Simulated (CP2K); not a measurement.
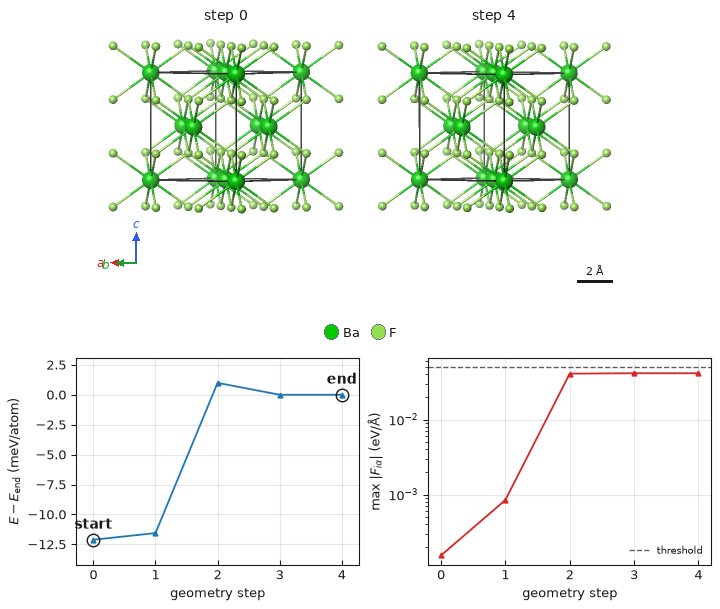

First and last geometry of a relaxation of crystalline BaF$_{2}$ (set up in Fm-3m), with the history of the run. A ball-and-stick model of the conventional cell (4 times the calculation's cell), seen from a free direction. Lengths and directions refer to the drawn axes.

The run lets cell and atoms move.

Theory: Kohn-Sham DFT of a periodic cell, PBE, GTH-PBE with UZH-DZVP basis in CP2K.

The input:
```
&GLOBAL
  PROJECT baf2_vcrelax
  RUN_TYPE CELL_OPT
  PRINT_LEVEL LOW
&END GLOBAL
&FORCE_EVAL
  METHOD QS
  STRESS_TENSOR ANALYTICAL
  &DFT
    BASIS_SET_FILE_NAME BASIS_MOLOPT_UZH
    POTENTIAL_FILE_NAME POTENTIAL_UZH
    &MGRID
      CUTOFF 750
      REL_CUTOFF 60
      NGRIDS 4
    &END MGRID
    &QS
      METHOD GPW
      EPS_DEFAULT 1.0E-10
      EXTRAPOLATION USE_PREV_P
    &END QS
    &KPOINTS
      SCHEME MONKHORST-PACK 6 6 6
      GAMMA_CENTERED T
    &END KPOINTS
    &SCF
      SCF_GUESS ATOMIC
      EPS_SCF 1.0E-6
      MAX_SCF 100
      ADDED_MOS 12
      CHOLESKY OFF
      EPS_EIGVAL 1.0E-7
      &DIAGONALIZATION ON
        ALGORITHM STANDARD
      &END DIAGONALIZATION
      &MIXING ON
        METHOD BROYDEN_MIXING
        ALPHA 0.4
        BETA 1.5
        NBUFFER 8
      &END MIXING
      &SMEAR ON
        METHOD FERMI_DIRAC
        ELECTRONIC_TEMPERATURE [K] 580.226
      &END SMEAR
    &END SCF
    &XC
      &XC_FUNCTIONAL
        &GGA_X_PBE
        &END GGA_X_PBE
        &GGA_C_PBE
        &END GGA_C_PBE
      &END XC_FUNCTIONAL
    &END XC
    &PRINT
      &KPOINTS ON
      &END KPOINTS
      &MULLIKEN ON
        &EACH
          CELL_OPT 0
        &END EACH
        ADD_LAST NUMERIC
      &END MULLIKEN
      &MO ON
        ENERGIES T
        OCCUPATION_NUMBERS T
        &EACH
          QS_SCF 0
          CELL_OPT 0
        &END EACH
        ADD_LAST NUMERIC
      &END MO
      &LOWDIN ON
        &EACH
          CELL_OPT 0
        &END EACH
        ADD_LAST NUMERIC
      &END LOWDIN
      &HIRSHFELD ON
        SHAPE_FUNCTION DENSITY
        &EACH
          CELL_OPT 0
        &END EACH
        ADD_LAST NUMERIC
      &END HIRSHFELD
    &END PRINT
  &END DFT
  &SUBSYS
    &CELL
      A 4.3841327540 0.0000000000 0.0000000000
      B 2.1920663770 3.7967703386 0.0000000000
      C 2.1920663770 1.2655901129 3.5796294040
      PERIODIC XYZ
    &END CELL
    &COORD
      Ba  0.0000000000 0.0000000000 0.0000000000
      F   6.5761991310 3.7967703386 2.6847220530
      F   2.1920663770 1.2655901129 0.8949073510
    &END COORD
    &KIND Ba
      BASIS_SET DZVP-MOLOPT-PBE-GTH-q10
      POTENTIAL GTH-PBE-q10
    &END KIND
    &KIND F
      BASIS_SET DZVP-MOLOPT-PBE-GTH-q7
      POTENTIAL GTH-PBE-q7
    &END KIND
    &PRINT
      &ATOMIC_COORDINATES ON
      &END ATOMIC_COORDINATES
      &CELL ON
      &END CELL
      &SYMMETRY ON
      &END SYMMETRY
    &END PRINT
  &END SUBSYS
  &PRINT
    &FORCES ON
    &END FORCES
    &STRESS_TENSOR ON
    &END STRESS_TENSOR
  &END PRINT
&END FORCE_EVAL
&MOTION
  &CELL_OPT
    OPTIMIZER BFGS
    MAX_ITER 40
    MAX_FORCE [eV*angstrom^-1] 0.05
    RMS_FORCE [eV*angstrom^-1] 0.05
    MAX_DR 1.0E-2
    RMS_DR 1.0E-2
    EXTERNAL_PRESSURE [bar] 50000.0
    PRESSURE_TOLERANCE [bar] 200
    KEEP_SPACE_GROUP T
  &END CELL_OPT
  &PRINT
    &TRAJECTORY ON
    &END TRAJECTORY
    &CELL ON
    &END CELL
    &FORCES ON
    &END FORCES
    &STRESS ON
    &END STRESS
    &RESTART OFF
    &END RESTART
    &RESTART_HISTORY OFF
    &END RESTART_HISTORY
  &END PRINT
&END MOTION
```

Command:
```bash
OMP_NUM_THREADS=1 cp2k.psmp -i baf2_vcrelax.inp -o baf2_vcrelax.out
```

Did the run converge, and what did it change?

Answer. It converged. The atoms keep their places relative to the cell (all moves are under 0.005 Å). Cell: a = c 6.200 → 6.145 Å (−0.9 %), b 6.200 → 6.152 Å (−0.8 %), α 90.0° → 89.8°, β 90.0° → 89.7°, γ 90.0° → 89.8°. Volume −2.5 %. Near-neighbour distances that change, for instance: Ba–F 2.685 → 2.660 Å. Within 0.06 Å the space group is Fm-3m at the start and Fm-3m at the end; at a tighter tolerance small leftover displacements or strains of the cell lower it. Over 4 geometry steps the energy rises by 12.1 meV per atom. With the target pressure of 5 GPa, the enthalpy E + pV changes by −3.6 meV per atom. The largest force component goes from 0.00015 to 0.041 eV/Å.

| step | E − E(0), meV/atom | largest force component, eV/Å | pressure, GPa | volume, Å³/atom |
| --- | --- | --- | --- | --- |
| 0 | 0.00 | 0.0002 | 3.16 | 19.862 |
| 1 | 0.56 | 0.0008 | 3.25 | 19.834 |
| 2 | 13.10 | 0.0410 | 5.12 | 19.327 |
| 3 | 12.11 | 0.0415 | 5.00 | 19.358 |
| 4 | 12.11 | 0.0415 |  | 19.358 |

The PBE cell relaxation behind this (3 atoms in its input) took 2.5 min of wall time on one thread of Arm Neoverse V2. The host was shared with other jobs, which can slow a run.
